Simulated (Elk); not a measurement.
## Run report: NbIr, density-of-states calculation (part 2 of 2)

The same run, continued: NbIr (8 atoms in the cell); DFT, PBE, all-electron APW+lo, core hole, Dirac cores, scalar-relativistic bands, no spin polarisation (Elk 11.2.3 (patched build)); R·Gmax 7, 6×6×6 k-mesh. The structure derives from an entry of the Crystallography Open Database. It belongs to a series of runs on one base structure; here: hole of 0.75 electron in 2p3/2 of atom 1 (Nb).

Geometry of the input (Å; fractional positions):
```
-2.8503  2.8503  3.8610
2.8503  -2.8503  3.8610
2.8503  2.8503  -3.8610
Nb 0.5000  0.0000  0.0000
Nb -0.0000  0.5000  -0.0000
Nb 0.0000  -0.0000  0.5000
Nb 0.5000  0.5000  0.5000
Ir 0.0000  0.0000  0.0000
Ir 0.5000  0.5000  0.0000
Ir 0.5000  0.0000  0.5000
Ir 0.0000  0.5000  0.5000
```

## INFO.OUT, continued
```
Energies :
 Fermi                       :     0.31297021902807
 sum of occupied eigenvalues :     -52901.786382794
 electron kinetic            :      97146.946422024
 core electron kinetic       :      93767.773639068
 Coulomb                     :     -181930.86249199
 Coulomb potential           :     -147560.17292553
 nuclear-nuclear             :     -8903.8775351024
 electron-nuclear            :     -198718.46392770
 Hartree                     :      25691.478970812
 Madelung                    :     -108150.77602923
 xc potential                :     -2488.5598792881
 exchange                    :     -1841.7516125091
 correlation                 :     -27.513630694791
 electron entropic           :    -0.42471591383109E-02
 total energy                :     -86653.185560333

Charges :
 core                        :    303.2500000
 valence                     :    168.7500000
 interstitial                :    15.16114227
 muffin-tins (core leakage)
  species : 1 (Nb_h1)
   atom 1                    :    37.93690007     (  0.1421695917E-05)
  species : 2 (Nb)
   atom 1                    :    38.09390756     (  0.4583140566E-05)
   atom 2                    :    38.07859065     (  0.4579205232E-05)
   atom 3                    :    38.07859065     (  0.4579205232E-05)
  species : 3 (Ir)
   atom 1                    :    76.16271720     (  0.9449671427E-03)
   atom 2                    :    76.16271720     (  0.9449671427E-03)
   atom 3                    :    76.16271720     (  0.9449671427E-03)
   atom 4                    :    76.16271720     (  0.9449671427E-03)
 total in muffin-tins        :    456.8388577
 total calculated charge     :    471.9941764
 total charge                :    472.0000000
 error                       :   0.5823600200E-02

RMS change in Kohn-Sham potential (target) :   0.1909347514     (  0.1000000000E-05)
Absolute change in total energy (target)   :   0.2850360016     (  0.1000000000E-04)

[... loops left out ...]

┌──────────────────┐
│ Loop number : 22 │
└──────────────────┘

Energies :
 Fermi                       :     0.46916279755397
 sum of occupied eigenvalues :     -52842.695602653
 electron kinetic            :      97169.977279397
 core electron kinetic       :      93768.891949871
 Coulomb                     :     -181949.35289927
 Coulomb potential           :     -147567.54560966
 nuclear-nuclear             :     -8903.8775351024
 electron-nuclear            :     -198749.90654544
 Hartree                     :      25704.431181272
 Madelung                    :     -108165.58009444
 xc potential                :     -2445.1272723857
 exchange                    :     -1842.9131026444
 correlation                 :     -27.505104082640
 electron entropic           :    -0.55771914362280E-02
 total energy                :     -86649.799403791

Charges :
 core                        :    303.2500000
 valence                     :    168.7500000
 interstitial                :    14.45383613
 muffin-tins (core leakage)
  species : 1 (Nb_h1)
   atom 1                    :    38.73989815     (  0.1257892837E-05)
  species : 2 (Nb)
   atom 1                    :    38.61945523     (  0.4214228511E-05)
   atom 2                    :    38.60293917     (  0.4204203570E-05)
   atom 3                    :    38.60293917     (  0.4204203570E-05)
  species : 3 (Ir)
   atom 1                    :    75.74523304     (  0.8806454227E-03)
   atom 2                    :    75.74523304     (  0.8806454227E-03)
   atom 3                    :    75.74523304     (  0.8806454227E-03)
   atom 4                    :    75.74523304     (  0.8806454227E-03)
 total in muffin-tins        :    457.5461639
 total calculated charge     :    471.9941508
 total charge                :    472.0000000
 error                       :   0.5849230784E-02

RMS change in Kohn-Sham potential (target) :   0.2335102492E-07 (  0.1000000000E-05)
Absolute change in total energy (target)   :   0.5971814971E-05 (  0.1000000000E-04)

Convergence targets achieved

┌──────────────────┐
│ Loop number : 23 │
└──────────────────┘

Energies :
 Fermi                       :     0.46916280324713
 sum of occupied eigenvalues :     -52842.695602113
 electron kinetic            :      97169.977282260
 core electron kinetic       :      93768.891950510
 Coulomb                     :     -181949.35290093
 Coulomb potential           :     -147567.54560777
 nuclear-nuclear             :     -8903.8775351024
 electron-nuclear            :     -198749.90655129
 Hartree                     :      25704.431185465
 Madelung                    :     -108165.58009704
 xc potential                :     -2445.1272766003
 exchange                    :     -1842.9131027040
 correlation                 :     -27.505104078974
 electron entropic           :    -0.55771913852430E-02
 total energy                :     -86649.799402639

Charges :
 core                        :    303.2500000
 valence                     :    168.7500000
 interstitial                :    14.45383602
 muffin-tins (core leakage)
  species : 1 (Nb_h1)
   atom 1                    :    38.73989816     (  0.1257892528E-05)
  species : 2 (Nb)
   atom 1                    :    38.61945514     (  0.4214230348E-05)
   atom 2                    :    38.60293917     (  0.4204204316E-05)
   atom 3                    :    38.60293917     (  0.4204204316E-05)
  species : 3 (Ir)
   atom 1                    :    75.74523309     (  0.8806454229E-03)
   atom 2                    :    75.74523309     (  0.8806454229E-03)
   atom 3                    :    75.74523309     (  0.8806454229E-03)
   atom 4                    :    75.74523309     (  0.8806454229E-03)
 total in muffin-tins        :    457.5461640
 total calculated charge     :    471.9941508
 total charge                :    472.0000000
 error                       :   0.5849230793E-02

┌──────────────────────────────┐
│ Self-consistent loop stopped │
└──────────────────────────────┘

Warning : core states of species 3 leak from the muffin-tin :   0.8806454229E-03

Wrote STATE.OUT
```

## File EVALCORE.OUT
```
Species :    1 (Nb_h1), atom :    1
 n =  1, l =  0, k =  1 :   -694.2958377
 n =  2, l =  0, k =  1 :   -98.32558560
 n =  2, l =  1, k =  1 :   -90.70778644
 n =  2, l =  1, k =  2 :   -87.12803001
 n =  3, l =  0, k =  1 :   -16.23888300
 n =  3, l =  1, k =  1 :   -13.28128906
 n =  3, l =  1, k =  2 :   -12.68685191
 n =  3, l =  2, k =  2 :   -7.434459474
 n =  3, l =  2, k =  3 :   -7.318082942

Species :    2 (Nb), atom :    1
 n =  1, l =  0, k =  1 :   -690.2892685
 n =  2, l =  0, k =  1 :   -96.02904869
 n =  2, l =  1, k =  1 :   -88.07559392
 n =  2, l =  1, k =  2 :   -84.55582275
 n =  3, l =  0, k =  1 :   -15.52767397
 n =  3, l =  1, k =  1 :   -12.53367050
 n =  3, l =  1, k =  2 :   -11.96350667
 n =  3, l =  2, k =  2 :   -6.678935907
 n =  3, l =  2, k =  3 :   -6.572780801

Species :    2 (Nb), atom :    2
 n =  1, l =  0, k =  1 :   -690.2903115
 n =  2, l =  0, k =  1 :   -96.03026456
 n =  2, l =  1, k =  1 :   -88.07679696
 n =  2, l =  1, k =  2 :   -84.55702862
 n =  3, l =  0, k =  1 :   -15.52871584
 n =  3, l =  1, k =  1 :   -12.53471460
 n =  3, l =  1, k =  2 :   -11.96454496
 n =  3, l =  2, k =  2 :   -6.679998608
 n =  3, l =  2, k =  3 :   -6.573841335

Species :    2 (Nb), atom :    3
 n =  1, l =  0, k =  1 :   -690.2903115
 n =  2, l =  0, k =  1 :   -96.03026456
 n =  2, l =  1, k =  1 :   -88.07679696
 n =  2, l =  1, k =  2 :   -84.55702862
 n =  3, l =  0, k =  1 :   -15.52871584
 n =  3, l =  1, k =  1 :   -12.53471460
 n =  3, l =  1, k =  2 :   -11.96454496
 n =  3, l =  2, k =  2 :   -6.679998608
 n =  3, l =  2, k =  3 :   -6.573841335

Species :    3 (Ir), atom :    1
 n =  1, l =  0, k =  1 :   -2793.097997
 n =  2, l =  0, k =  1 :   -487.6918217
 n =  2, l =  1, k =  1 :   -467.0826304
 n =  2, l =  1, k =  2 :   -407.2599688
 n =  3, l =  0, k =  1 :   -113.5484930
 n =  3, l =  1, k =  1 :   -104.3298620
 n =  3, l =  1, k =  2 :   -91.22989622
 n =  3, l =  2, k =  2 :   -75.86617245
 n =  3, l =  2, k =  3 :   -73.03572039
 n =  4, l =  0, k =  1 :   -23.69441298
 n =  4, l =  1, k =  1 :   -19.80632893
 n =  4, l =  1, k =  2 :   -16.70796786
 n =  4, l =  2, k =  2 :   -10.34219789
 n =  4, l =  2, k =  3 :   -9.767083374
 n =  5, l =  0, k =  1 :   -2.915179001

Species :    3 (Ir), atom :    2
 n =  1, l =  0, k =  1 :   -2793.097997
 n =  2, l =  0, k =  1 :   -487.6918217
 n =  2, l =  1, k =  1 :   -467.0826304
 n =  2, l =  1, k =  2 :   -407.2599688
 n =  3, l =  0, k =  1 :   -113.5484930
 n =  3, l =  1, k =  1 :   -104.3298620
 n =  3, l =  1, k =  2 :   -91.22989622
 n =  3, l =  2, k =  2 :   -75.86617245
 n =  3, l =  2, k =  3 :   -73.03572039
 n =  4, l =  0, k =  1 :   -23.69441298
 n =  4, l =  1, k =  1 :   -19.80632893
 n =  4, l =  1, k =  2 :   -16.70796786
 n =  4, l =  2, k =  2 :   -10.34219789
 n =  4, l =  2, k =  3 :   -9.767083374
 n =  5, l =  0, k =  1 :   -2.915179001

Species :    3 (Ir), atom :    3
 n =  1, l =  0, k =  1 :   -2793.097997
 n =  2, l =  0, k =  1 :   -487.6918217
 n =  2, l =  1, k =  1 :   -467.0826304
 n =  2, l =  1, k =  2 :   -407.2599688
 n =  3, l =  0, k =  1 :   -113.5484930
 n =  3, l =  1, k =  1 :   -104.3298620
 n =  3, l =  1, k =  2 :   -91.22989622
 n =  3, l =  2, k =  2 :   -75.86617245
 n =  3, l =  2, k =  3 :   -73.03572039
 n =  4, l =  0, k =  1 :   -23.69441298
 n =  4, l =  1, k =  1 :   -19.80632893
 n =  4, l =  1, k =  2 :   -16.70796786
 n =  4, l =  2, k =  2 :   -10.34219789
 n =  4, l =  2, k =  3 :   -9.767083374
 n =  5, l =  0, k =  1 :   -2.915179001

Species :    3 (Ir), atom :    4
 n =  1, l =  0, k =  1 :   -2793.097997
 n =  2, l =  0, k =  1 :   -487.6918217
 n =  2, l =  1, k =  1 :   -467.0826304
 n =  2, l =  1, k =  2 :   -407.2599688
 n =  3, l =  0, k =  1 :   -113.5484930
 n =  3, l =  1, k =  1 :   -104.3298620
 n =  3, l =  1, k =  2 :   -91.22989622
 n =  3, l =  2, k =  2 :   -75.86617245
 n =  3, l =  2, k =  3 :   -73.03572039
 n =  4, l =  0, k =  1 :   -23.69441298
 n =  4, l =  1, k =  1 :   -19.80632893
 n =  4, l =  1, k =  2 :   -16.70796786
 n =  4, l =  2, k =  2 :   -10.34219789
 n =  4, l =  2, k =  3 :   -9.767083374
 n =  5, l =  0, k =  1 :   -2.915179001
```

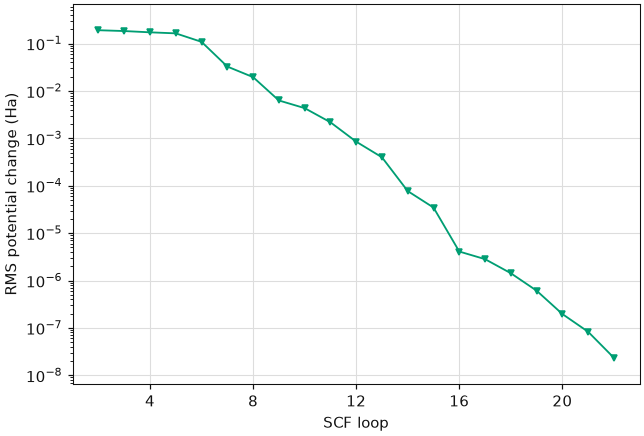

Figure 1. Convergence of the self-consistent field: RMS potential change against the SCF loop. The residual falls at every step.

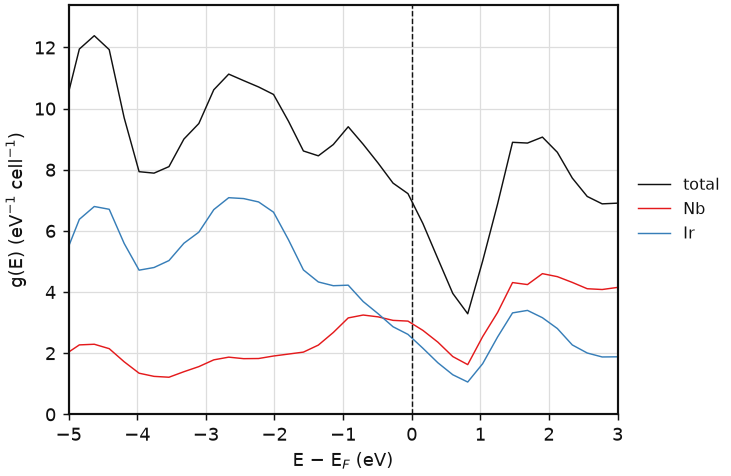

Figure 2. Density of states (resolved by atom and angular momentum inside the muffin-tin spheres), with energies from the Fermi level.

## Results in brief

```json
{"quantity": "outcome", "value": "converged"}
{"quantity": "space group (tolerance 0.01 Å)", "value": "P4/mmm (123)"}
{"quantity": "total energy", "value": "−86649.799403 hartree"}
{"quantity": "Fermi energy", "value": "0.469163 hartree"}
{"quantity": "hardware", "value": "2 threads of Arm Neoverse V2, 240 GiB of memory available, shared host"}
{"quantity": "wall time", "value": "2 min (CPU time 3.8 min)"}
{"quantity": "peak memory", "value": "0.21 GiB"}
```

The program warns: core states of species 3 leak from the muffin-tin. Spin–orbit coupling is left out, which matters for Ir.
